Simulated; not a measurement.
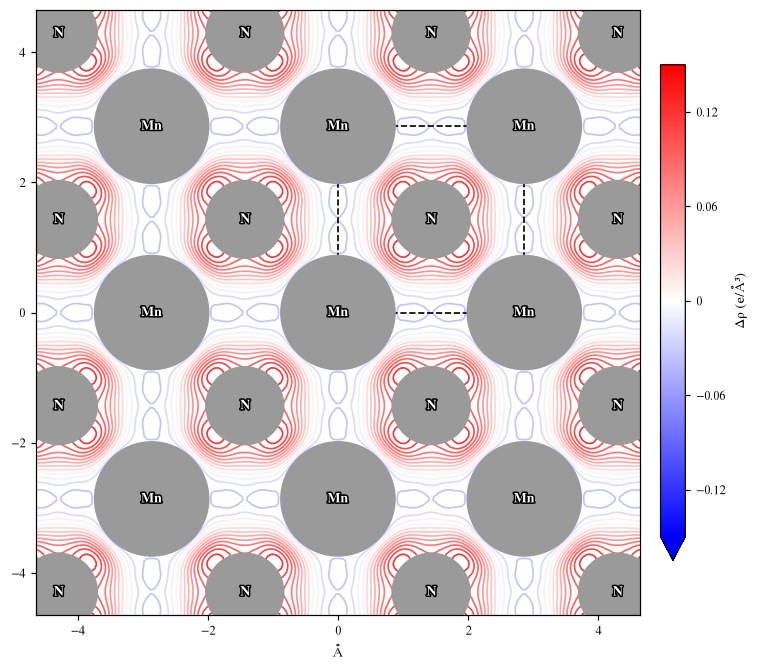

The picture shows: Mn3N2. Bonding charge density, ρ(crystal) − Σ ρ(neutral atoms): a map on the (001) plane of the conventional cell, with grey discs over the atomic cores. Cores are masked to 0.9 Å (Mn) and 0.6 Å (N).

Space group I4/mmm; the calculation finds a residual pressure of about −2 GPa at this fixed cell; spin-polarised. Net moment 8.2 μB in the 5-atom cell of the calculation; other magnetic orders weren't tried. Another magnetic order may lie lower. The cell comes from a database of computed structures, not from a measurement.

The calculation used DFT PBE, scalar-relativistic, plane waves, PAW.

In a PAW calculation such maps are meaningful between the atoms, not at the nuclei.

Question: Describe the bonding charge.

Answer: Mn–N (1.93 Å): Δρ is +0.08 e/Å³ at the midpoint (close to a masked core, so read it with care).
Mn–Mn (2.81 Å): Δρ is −0.03 e/Å³ at the midpoint.
Over the whole cell, outside the masked cores, the largest gain lies at the edge of the masked core of N, and the largest loss, 0.05 e/Å³, lies 1.7 Å from a manganese nucleus and 1.8 Å from a nitrogen one.
In all about 0.17 e an atom is rearranged against the free atoms.
Bader charges: Mn +0.58 to +1.17 and N −1.46 e.

Caution: this solution isn't shown to be the electronic ground state.

Timing: the run behind this (5 atoms in its input) took 49 s of wall time on 2 threads of Intel Xeon Platinum 8559C (Emerald Rapids), with a peak memory of 0.86 GiB. Launch command: `dft run input.yaml --threads 2 --pin off --max-ram 5120MiB --backend cpu --events-out ev --progress --plain --runs-dir out`. The host was shared with other jobs. The program was a development build.
